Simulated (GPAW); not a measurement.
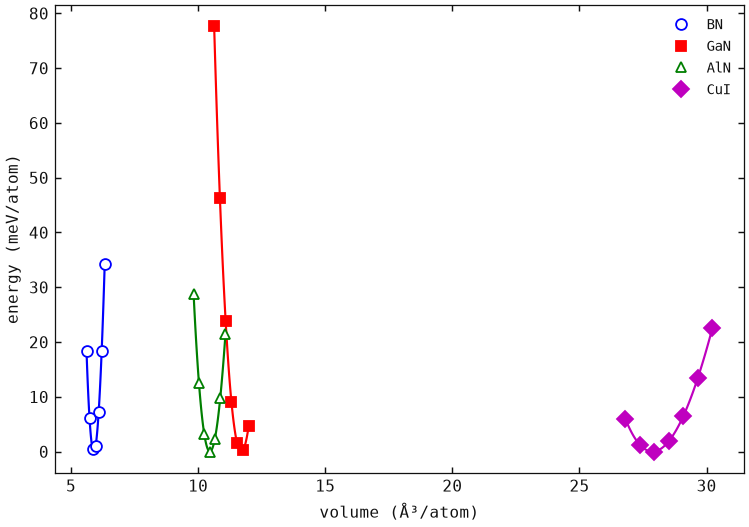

The plot gives the computed energy against volume, with one curve for each compound, for AlN, BN, CuI and GaN (all in space group P6_3mc (No. 186)).

Calculation (GPAW 26.7.0): PAW DFT in plane waves, on a grid or in atomic orbitals, no spin polarisation; energies at scaled volumes of the given cell, shape and fractions fixed, counted from the fit's minimum, third-order Birch-Murnaghan fit. Level: r2SCAN.

- occupations: Fermi–Dirac
- smearing width: 0.05 eV
- potentials: GPAW PAW data sets (gpaw data 1.2.1)

Settings that differ: BN: wave cutoff 800 eV, k mesh 10×10×5; GaN: wave cutoff 800 eV, k mesh 8×8×4; AlN: wave cutoff 800 eV, k mesh 8×8×5; CuI: wave cutoff 600 eV, k mesh 6×6×3.

### Order the curves by fitted equilibrium volume, smallest first.

BN 5.898, AlN 10.464, GaN 11.698, CuI 27.873 Å³/atom.

Keep in mind: the fit and the printed pressures may not fully agree, or the minimum may lie near the end of the range; the atomic fractions, and in a volume scan the shape, are frozen while scaling, which makes layered, chain and framework solids too stiff.

Timing: 4 timed runs behind this (r2SCAN equation of state; inputs of 4 atoms) took 2.2 to 7.2 min of wall time each, on 4 MPI ranks of AMD EPYC 7R43 (Zen 3) or Arm Neoverse V2. The hosts were shared, so the times are rough.
